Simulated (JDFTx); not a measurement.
## Energy of InAs along an even scaling of the cell

System: InAs (P6₃mc, 4 atoms in the cell).
Method: Kohn-Sham DFT of a periodic cell, PBEsol, PseudoDojo-SR-PBEsol-0.4.1-standard, no spin polarisation (JDFTx 1.7.0 (patched build)).

The 7 runs differ only in the geometry, by an even scaling of the cell at fixed fractional positions. The structure derives from a Materials Project entry.

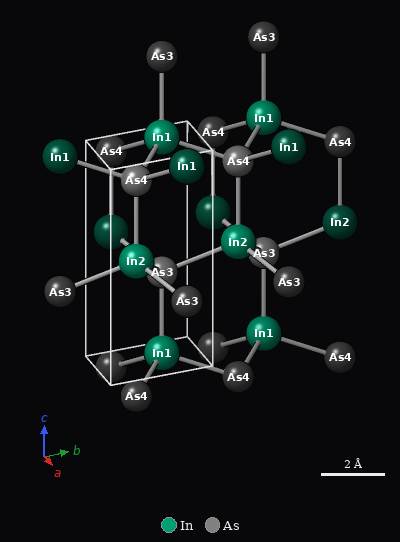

Figure 1. The structure of run 4 (ball-and-stick view of the cell of the calculation, repeated 1 × 2 × 1, seen slightly off an axis; neighbours outside the cell are drawn fainter; atoms are numbered from 1 in the order of the input). An atom can appear more than once, as a periodic image.

## Input of run 4
```
lattice \
    8.1473646477    -4.0736823240     0.0000000000 \
    0.0000000000     7.0558247588     0.0000000000 \
    0.0000000000     0.0000000000    13.3958633024
coords-type Lattice
ion In     0.3333333333     0.6666666667     0.0005881400 1
ion In     0.6666666667     0.3333333333     0.5005881400 1
ion As     0.3333333333     0.6666666667     0.3749118600 1
ion As     0.6666666667     0.3333333333     0.8749118600 1

ion-species pseudo/In.upf
ion-species pseudo/As.upf
elec-cutoff 42 336
elec-ex-corr gga-PBEsol
kpoint-folding 7 7 4
elec-smearing Fermi 0.0018374661
elec-n-bands 37
electronic-SCF nIterations 100 energyDiffThreshold 1e-09
electronic-minimize nIterations 30 energyDiffThreshold 1e-7
forces-output-coords Cartesian

dump-name run.$VAR
dump End Ecomponents EigStats BandEigs Kpoints Forces Stress
```

Command:
```bash
jdftx -c 1 -i InAs.in -o InAs.out
```

Run 2 differs from it as follows:
```diff
-    8.1473646477    -4.0736823240     0.0000000000 \
-    0.0000000000     7.0558247588     0.0000000000 \
-    0.0000000000     0.0000000000    13.3958633024
+    8.0372516274    -4.0186258138     0.0000000000 \
+    0.0000000000     6.9604640858     0.0000000000 \
+    0.0000000000     0.0000000000    13.2148159290
```

## Results, with one run withheld

```tsv
run	volume per atom (Å³)	free energy per atom, from the lowest run given (meV)	pressure (GPa)
1	26.817	13.31	3.24
2	27.387	?	?
3	27.958	0.03	0.57
4	28.529	0.00	−0.55
5	29.099	3.74	−1.55
6	29.670	10.83	−2.44
7	30.240	20.91	−3.22
```

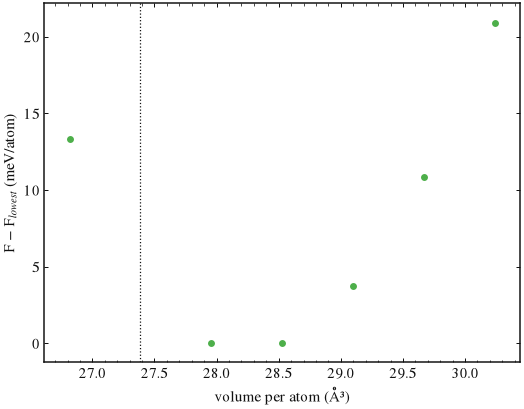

Figure 2. Free energy per atom of the runs given; the dotted line marks run 2.

Estimate the energy of run 2 from the others.

A cubic polynomial in V^(−2/3) (the Birch–Murnaghan form), fitted to the 6 runs given, misses them by at most 0.01 meV per atom. With x = V^(−2/3) − 0.10672 Å⁻², it reads F = 0.65919 − 2071.4 x + 9.3496e+05 x² + 3.2394e+06 x³ (meV per atom). At run 2 it gives 4.30 meV per atom, and the run itself gives 4.29. The slope of the fit gives a pressure −dF/dV of 1.84 GPa there, and the run prints 1.83 GPa. The fit has its minimum at 28.245 Å³ per atom, where V d²F/dV² gives 55.4 GPa. Cell shape and fractional positions are held, so this is the stiffness under even scaling; the relaxed bulk modulus wasn't computed.

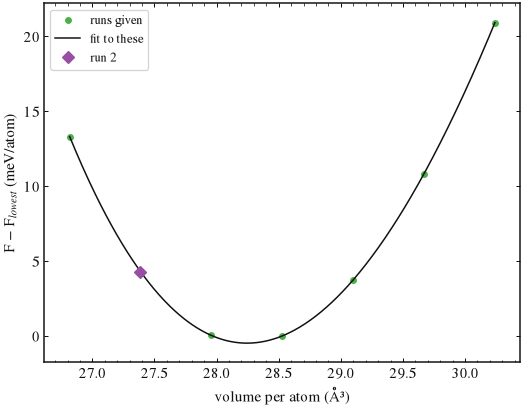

Figure 3. The fit and the withheld run.

## Some lines of the output (run 2)
```
[...]
unit cell volume = 739.276
     Etot =     -305.2839845278380153
        F =     -305.2840271711458513
	HOMO-LUMO gap: +0.024293
	Optical gap  : +0.024293 at state 0 ( [ +0.000000 +0.000000 +0.000000 ] spin 0 )
```

Timing: 7 timed runs behind this (PBEsol equation of state; inputs of 4 atoms) took 9.4 to 11 min of wall time each (median 9.7 min), on one thread of Arm Neoverse V1. The hosts were shared with other jobs, which can slow a run.
